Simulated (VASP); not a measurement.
**Electronic-structure run, with input and output: Al2O3 (part 1 of 2)**

The run: band-structure run of Al2O3 (10 atoms in the cell). Method and program: Kohn-Sham DFT of a periodic cell, revTPSS, VASP PAW PBE potentials, recommended, no spin polarisation (VASP 6.6.1).

The structure derives from a Materials Project entry.

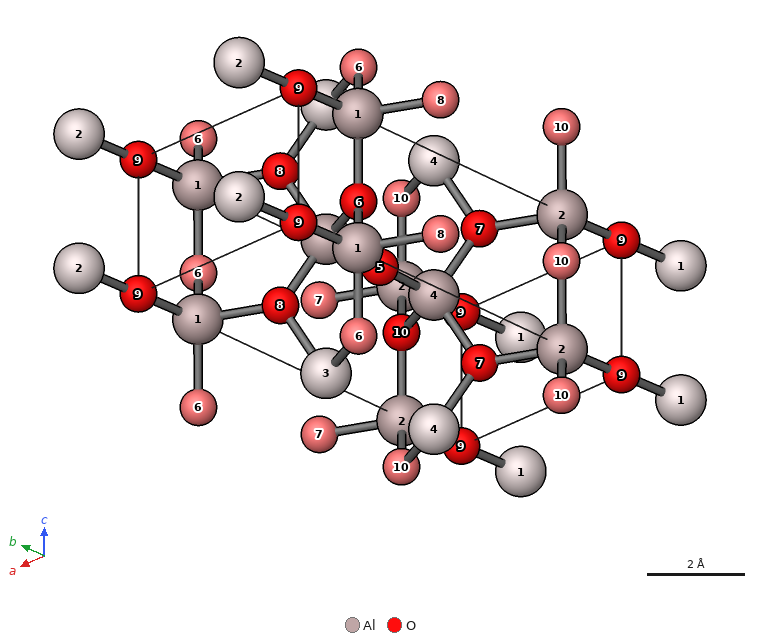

Figure 1. The input geometry (ball-and-stick view of the cell of the calculation, seen at an oblique angle; neighbours outside the cell are drawn fainter; atoms are numbered from 1 in the order of the input). Near neighbours in the crystal (not all of them lie inside the picture): Al has 4 O at 1.68 to 1.82 Å; O has 2 Al at 1.68 Å; O has 3 Al at 1.82 Å.

Summary:

```json
{"quantity": "outcome", "value": "converged"}
{"quantity": "space group (tolerance 0.01 Å)", "value": "Pnnm (58)"}
{"quantity": "electrons treated", "value": "48"}
{"quantity": "free energy", "value": "−88.9074 eV"}
{"quantity": "Fermi energy of the self-consistent step", "value": "2.905 eV"}
{"quantity": "gap on the k-point mesh", "value": "3.68 eV"}
{"quantity": "gap on the band path", "value": "3.68 eV"}
{"quantity": "pressure", "value": "−1.54 GPa"}
{"quantity": "largest force (length of the vector)", "value": "0.187 eV/Å"}
{"quantity": "hardware", "value": "1 thread of AMD EPYC (Zen 3), 192 GiB of memory available, shared host"}
{"quantity": "wall time", "value": "36 min"}
{"quantity": "peak memory", "value": "0.33 GiB"}
```

INCAR:
```
PREC = Accurate
ENCUT = 520
EDIFF = 1E-7
ISMEAR = -1
SIGMA = 0.05
LREAL = F
LASPH = T
NELM = 60
ALGO = Normal
ISIF = 2
LWAVE = F
LCHARG = F
METAGGA = RTPSS
LMIXTAU = T
```

KPOINTS:
```
Automatic mesh
0
Gamma
  6 3 9
```

KPOINTS_OPT:
```
path GXSYGZURTZ,YT,UX,SR
15
line-mode
reciprocal
 0.0000000000  0.0000000000  0.0000000000  G
 0.0000000000  0.0000000000  0.5000000000  X

 0.0000000000  0.0000000000  0.5000000000  X
 0.5000000000  0.0000000000  0.5000000000  S

 0.5000000000  0.0000000000  0.5000000000  S
 0.5000000000  0.0000000000  0.0000000000  Y

 0.5000000000  0.0000000000  0.0000000000  Y
 0.0000000000  0.0000000000  0.0000000000  G

 0.0000000000  0.0000000000  0.0000000000  G
 0.0000000000  0.5000000000  0.0000000000  Z

 0.0000000000  0.5000000000  0.0000000000  Z
 0.0000000000  0.5000000000  0.5000000000  U

 0.0000000000  0.5000000000  0.5000000000  U
 0.5000000000  0.5000000000  0.5000000000  R

 0.5000000000  0.5000000000  0.5000000000  R
 0.5000000000  0.5000000000  0.0000000000  T

 0.5000000000  0.5000000000  0.0000000000  T
 0.0000000000  0.5000000000  0.0000000000  Z

 0.5000000000  0.0000000000  0.0000000000  Y
 0.5000000000  0.5000000000  0.0000000000  T

 0.0000000000  0.5000000000  0.5000000000  U
 0.0000000000  0.0000000000  0.5000000000  X

 0.5000000000  0.0000000000  0.5000000000  S
 0.5000000000  0.5000000000  0.5000000000  R
```

POSCAR:
```
Al2O3
1.0
    4.6137770000      0.0000000000      0.0000000000
    0.0000000000      9.5632790000      0.0000000000
    0.0000000000      0.0000000000      3.1198620000
Al O
4 6
Direct
    0.9829750000      0.8245730000      0.0000000000
    0.0170250000      0.1754270000      0.0000000000
    0.4829750000      0.6754270000      0.5000000000
    0.5170250000      0.3245730000      0.5000000000
    0.5000000000      0.5000000000      0.5000000000
    0.1236350000      0.7530500000      0.5000000000
    0.3763650000      0.2530500000      0.0000000000
    0.6236350000      0.7469500000      0.0000000000
    0.0000000000      0.0000000000      0.0000000000
    0.8763650000      0.2469500000      0.5000000000
```

Launch command:
```bash
cat potpaw_PBE.64/Al/POTCAR potpaw_PBE.64/O/POTCAR > POTCAR
mpirun -np 1 vasp_std > vasp.out
```

OSZICAR:
```
N       E                     dE             d eps       ncg     rms          rms(c)
DAV:   1     0.358484263439E+03    0.35848E+03   -0.23460E+04  2400   0.150E+03
DAV:   2     0.413729714465E+01   -0.35435E+03   -0.33754E+03  3364   0.384E+02
DAV:   3    -0.217050070233E+02   -0.25842E+02   -0.25638E+02  2890   0.106E+02
DAV:   4    -0.221857853943E+02   -0.48078E+00   -0.47948E+00  3004   0.175E+01
DAV:   5    -0.221959843685E+02   -0.10199E-01   -0.10194E-01  2858   0.219E+00    0.220E+01
DAV:   6    -0.995112016755E+02   -0.77315E+02   -0.43792E+02  2424   0.210E+02    0.207E+01
DAV:   7    -0.944169102034E+02    0.50943E+01   -0.66499E+00  2694   0.213E+01    0.135E+01
DAV:   8    -0.885178114455E+02    0.58991E+01   -0.33290E+01  2640   0.318E+01    0.534E+00
DAV:   9    -0.888383630951E+02   -0.32055E+00   -0.10391E+00  2466   0.810E+00    0.331E+00
DAV:  10    -0.887726173866E+02    0.65746E-01   -0.75176E-01  2484   0.513E+00    0.771E-01
[... 54 further cycles ...]
DAV:   1     0.280467149250E+05   -0.36207E+05     1200
DAV:   2     0.221372288975E+05   -0.59095E+04     1606
DAV:   3     0.217286825031E+05   -0.40855E+03     1428
DAV:   4     0.217218937938E+05   -0.67887E+01     1450
DAV:   5     0.217217427871E+05   -0.15101E+00     1356
DAV:   6     0.217217373241E+05   -0.54631E-02     1490
DAV:   7     0.217217371244E+05   -0.19964E-03     1368
DAV:   8     0.217217371143E+05   -0.10095E-04     1418
DAV:   9     0.217217371139E+05   -0.41552E-06      972
DAV:  10     0.217217371139E+05   -0.41400E-07      944
```

Parts of OUTCAR:
```
PREC = Accurate
   ENCUT = 520
   EDIFF = 1E-7
   ISMEAR = -1
   LREAL = F
   LASPH = T
   NELM = 60
   ISIF = 2
   METAGGA = RTPSS

 ion  position               nearest neighbor table
   1  0.983  0.825  0.000-   9 1.68   8 1.82   6 1.82   6 1.82   3 3.13   3 3.13   3 3.13   3 3.13
                             2 3.36
   2  0.017  0.175  0.000-   9 1.68   7 1.82  10 1.82  10 1.82   4 3.13   4 3.13   4 3.13   4 3.13
                             1 3.36
   3  0.483  0.675  0.500-   5 1.68   6 1.82   8 1.82   8 1.82   1 3.13   1 3.13   1 3.13   1 3.13
                             4 3.36
   4  0.517  0.325  0.500-   5 1.68  10 1.82   7 1.82   7 1.82   2 3.13   2 3.13   2 3.13   2 3.13
                             3 3.36
   5  0.500  0.500  0.500-   3 1.68   4 1.68
   6  0.124  0.753  0.500-   3 1.82   1 1.82   1 1.82
   7  0.376  0.253  0.000-   2 1.82   4 1.82   4 1.82
   8  0.624  0.747  0.000-   1 1.82   3 1.82   3 1.82
   9  0.000  0.000  0.000-   1 1.68   2 1.68
  10  0.876  0.247  0.500-   4 1.82   2 1.82   2 1.82

  LATTYP: Found a simple orthorhombic cell.
 ALAT       =     3.1198620000
 B/A-ratio  =     1.4788400897
 C/A-ratio  =     3.0652891057

  Lattice vectors:

 A1 = (   0.0000000000,   0.0000000000,   3.1198620000)
 A2 = (   4.6137770000,   0.0000000000,   0.0000000000)
 A3 = (   0.0000000000,   9.5632790000,   0.0000000000)

Analysis of symmetry for initial positions (statically):
=====================================================================
 Subroutine PRICEL returns:
 Original cell was already a primitive cell.

 Routine SETGRP: Setting up the symmetry group for a
 simple orthorhombic supercell.

 Subroutine GETGRP returns: Found  8 space group operations
 (whereof  4 operations were pure point group operations)
 out of a pool of  8 trial point group operations.

The static configuration has the point symmetry C_2h.
 The point group associated with its full space group is D_2h.

Analysis of symmetry for dynamics (positions and initial velocities):
=====================================================================
 Subroutine PRICEL returns:
 Original cell was already a primitive cell.

 Routine SETGRP: Setting up the symmetry group for a
 simple orthorhombic supercell.

 Subroutine GETGRP returns: Found  8 space group operations
 (whereof  4 operations were pure point group operations)
 out of a pool of  8 trial point group operations.

The dynamic configuration has the point symmetry C_2h.
 The point group associated with its full space group is D_2h.

 Subroutine INISYM returns: Found  8 space group operations
 (whereof  4 operations are pure point group operations),
 and found     1 'primitive' translations

----------------------------------------------------------------------------------------

                                     Primitive cell

  volume of cell :     137.6572

  direct lattice vectors                    reciprocal lattice vectors
     4.613777000  0.000000000  0.000000000     0.216742162  0.000000000  0.000000000
     0.000000000  9.563279000  0.000000000     0.000000000  0.104566645  0.000000000
     0.000000000  0.000000000  3.119862000     0.000000000  0.000000000  0.320526998

  length of vectors
     4.613777000  9.563279000  3.119862000     0.216742162  0.104566645  0.320526998

  position of ions in fractional coordinates (direct lattice)
     0.982975000  0.824573000  0.000000000
     0.017025000  0.175427000  0.000000000
     0.482975000  0.675427000  0.500000000
     0.517025000  0.324573000  0.500000000
     0.500000000  0.500000000  0.500000000
     0.123635000  0.753050000  0.500000000
     0.376365000  0.253050000  0.000000000
     0.623635000  0.746950000  0.000000000
     0.000000000  0.000000000  0.000000000
     0.876365000  0.246950000  0.500000000

  ion indices of the primitive-cell ions
   primitive index   ion index
                 1           1
                 2           2
                 3           3
                 4           4
                 5           5
                 6           6
                 7           7
                 8           8
                 9           9
                10          10

----------------------------------------------------------------------------------------

 KPOINTS: Automatic mesh

Automatic generation of k-mesh.
 Grid dimensions read from file:
 generate k-points for:    6    3    9

 Generating k-lattice:

  Cartesian coordinates                     Fractional coordinates (reciprocal lattice)
     0.036123694  0.000000000  0.000000000     0.166666667  0.000000000  0.000000000
     0.000000000  0.034855548  0.000000000     0.000000000  0.333333333  0.000000000
     0.000000000  0.000000000  0.035614111     0.000000000  0.000000000  0.111111111

  Length of vectors
     0.036123694  0.034855548  0.035614111

  Shift w.r.t. Gamma in fractional coordinates (k-lattice)
     0.000000000  0.000000000  0.000000000

 Subroutine IBZKPT returns following result:
 ===========================================

 Found     40 irreducible k-points:

 Following reciprocal coordinates:
            Coordinates               Weight
  0.000000  0.000000  0.000000      1.000000
  0.166667  0.000000  0.000000      2.000000
  0.333333  0.000000  0.000000      2.000000
  0.500000  0.000000  0.000000      1.000000
  0.000000  0.333333  0.000000      2.000000
  0.166667  0.333333  0.000000      4.000000
  0.333333  0.333333  0.000000      4.000000
  0.500000  0.333333  0.000000      2.000000
  0.000000  0.000000  0.111111      2.000000
  0.166667  0.000000  0.111111      4.000000
  0.333333  0.000000  0.111111      4.000000
  0.500000  0.000000  0.111111      2.000000
  0.000000  0.333333  0.111111      4.000000
  0.166667  0.333333  0.111111      8.000000
  0.333333  0.333333  0.111111      8.000000
  0.500000  0.333333  0.111111      4.000000
  0.000000  0.000000  0.222222      2.000000
  0.166667  0.000000  0.222222      4.000000
  0.333333  0.000000  0.222222      4.000000
  0.500000  0.000000  0.222222      2.000000
  0.000000  0.333333  0.222222      4.000000
  0.166667  0.333333  0.222222      8.000000
  0.333333  0.333333  0.222222      8.000000
  0.500000  0.333333  0.222222      4.000000
 [... further k-points ...]
   k-points           NKPTS =     40   k-points in BZ     NKDIM =     40   number of bands    NBANDS=     30
   number of dos      NEDOS =    301   number of ions     NIONS =     10
   total plane-waves  NPLWV =  62208
   dimension x,y,z NGX =    36 NGY =   72 NGZ =   24
   dimension x,y,z NGXF=    72 NGYF=  144 NGZF=   48
   ions per type =               4   6
   NGX,Y,Z   is equivalent  to a cutoff of  12.97, 12.52, 12.79 a.u.
   NGXF,Y,Z  is equivalent  to a cutoff of  25.94, 25.03, 25.58 a.u.
 SYSTEM =  unknown system
   PREC   = accura    normal or accurate (medium, high low for compatibility)
   ISTART =      0    job   : 0-new  1-cont  2-samecut
   ICHARG =      2    charge: 1-file 2-atom 10-const
   ISPIN  =      1    spin polarized calculation?
   LNONCOLLINEAR =      F non collinear calculations
   LSORBIT =      F    spin-orbit coupling
   LASPH  =      T    aspherical Exc in radial PAW
   ENCUT  =  520.0 eV  38.22 Ry    6.18 a.u.   8.58 17.78  5.80*2*pi/ulx,y,z
   NELM   =     60;   NELMIN=  2; NELMDL= -5     # of ELM steps
   EDIFF  = 0.1E-06   stopping-criterion for ELM
   LREAL  =      F    real-space projection
   EDIFFG = 0.1E-05   stopping-criterion for IOM
   NSW    =      0    number of steps for IOM
   IBRION =     -1    ionic relax: 0-MD 1-quasi-New 2-CG
   NFREE  =      0    steps in history (QN), initial steepest desc. (CG)
   ISIF   =      2    stress and relaxation
   ISYM   =      2    0-nonsym 1-usesym 2-fastsym
   POTIM  = 0.5000    time-step for ionic-motion
   TEBEG  =    0.0;   TEEND  =   0.0 temperature during run
   PSTRESS=    0.0 pullay stress
   NELECT =      48.0000    total number of electrons
   NUPDOWN=      -1.0000    fix difference up-down
   EMIN   =  10.00;   EMAX   =-10.00  energy-range for DOS
   EFERMI =   0.00;   METHOD = LEGACY
   ISMEAR =    -1;   SIGMA  =   0.05  broadening in eV -4-tet -1-fermi 0-gaus
   EFERMI_NEDOS =   21; number of points for ismear=-14 and -15
   IALGO  =     38    algorithm
   IMIX   =      4    mixing-type and parameters
     AMIX     =   0.40;   BMIX     =  1.00
     AMIX_MAG =   1.60;   BMIX_MAG =  1.00
  volume/ion in A,a.u.               =      13.77        92.90
  Fermi-wavevector in a.u.,A,eV,Ry     =   1.152274  2.177482 18.064926  1.327735
  Thomas-Fermi vector in A             =   2.288926
   LORBIT       =      0    0 simple, 1 ext, 2 COOP (PROOUT), +10 PAW based schemes
   METAGGA = RTPSS    functional components
   LHFCALC =     F    Hartree Fock is set to
   AEXX    =    0.0000 exact exchange contribution
```
